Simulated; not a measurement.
System: Al₂O₃, space group Pnnm (No. 58).

Structure:
```xyz
10
Lattice="4.5926 0.0000 0.0000 0.0000 9.5731 0.0000 0.0000 0.0000 2.9746" Properties=species:S:1:pos:R:3 pbc="T T T"
Al    1.9008    3.1687    1.4873
Al    2.6918    6.4044    1.4873
Al    4.1971    1.6179    0.0000
Al    0.3955    7.9553    0.0000
O     3.3597    2.1318    1.4873
O     0.0000    0.0000    0.0000
O     3.5291    6.9184    0.0000
O     1.0634    2.6548    0.0000
O     1.2329    7.4413    1.4873
O     2.2963    4.7866    1.4873
```

Displacement pattern for amplitude 1 (x, y, z for each atom, in the order of the cell):
```tsv
atom	x	y	z
Al1	0.10	0.05	0.00
Al2	0.10	0.05	0.00
Al3	-0.10	0.05	0.00
Al4	-0.10	0.05	0.00
O5	-0.01	0.01	0.00
O6	-0.98	-0.17	0.00
O7	0.01	0.01	0.00
O8	0.01	0.01	0.00
O9	-0.01	0.01	0.00
O10	0.98	-0.17	0.00
```

How it was computed, with an electronic-structure code: a normal mode of the cell frozen into a crystal at growing amplitude, by plane-wave density functional theory with PAW datasets, free energies less that of the undisturbed cell; scalar-relativistic. Level: LDA, no spin polarisation.

- wave cutoff: 420 eV
- k mesh: 6×4×8
- occupations: Gaussian
- smearing width: 0.05 eV
- k shift: (0, 0, 0) (mesh steps)
- start: relaxed

The points at mode amplitude −0.15, −0.05, 0.1 and 0.2 follow from computed ones by symmetry.

Describe the result: the energy change against mode amplitude. The mode amplitude takes the values −0.200, −0.150, −0.100, −0.050, 0.000, 0.025, 0.050, 0.075, 0.100, 0.125, 0.150, 0.175, 0.200 Å.

The energy rises on both sides of the starting structure, which is therefore the lowest of these points. The energy change is 107.3 meV/cell at mode amplitude −0.200 Å and 107.3 meV/cell at 0.200 Å; the lowest computed point is at mode amplitude 0.000 Å (0.0 meV/cell). The harmonic force constant k (E = k x²/2 near the start) is 5.18 eV/Å². The phonon wavenumber is 205 cm⁻¹.

```tsv
mode amplitude, largest move (Å)	energy change (meV/cell)
-0.200	107.3
-0.150	59.5
-0.100	26.1
-0.050	6.5
0.000	0.0
0.025	1.6
0.050	6.5
0.075	14.6
0.100	26.1
0.125	41.0
0.150	59.5
0.175	81.5
0.200	107.3
```

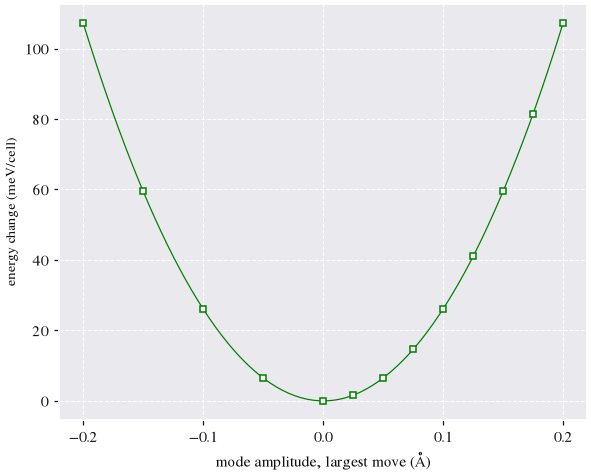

Run times: 9 of the runs behind this (LDA single point; inputs of 10 atoms) needed 2 to 17 s of wall time each (median 12 s), on 2 threads of AMD EPYC 9R45 (Zen 5) or Intel Xeon Platinum 8488C (Sapphire Rapids). Launch command: `dft run input.yaml --threads 2 --pin off --max-ram 5120MiB --backend cpu --events-out ev --progress --plain --runs-dir out`. The hosts were shared, and the program was a development build.
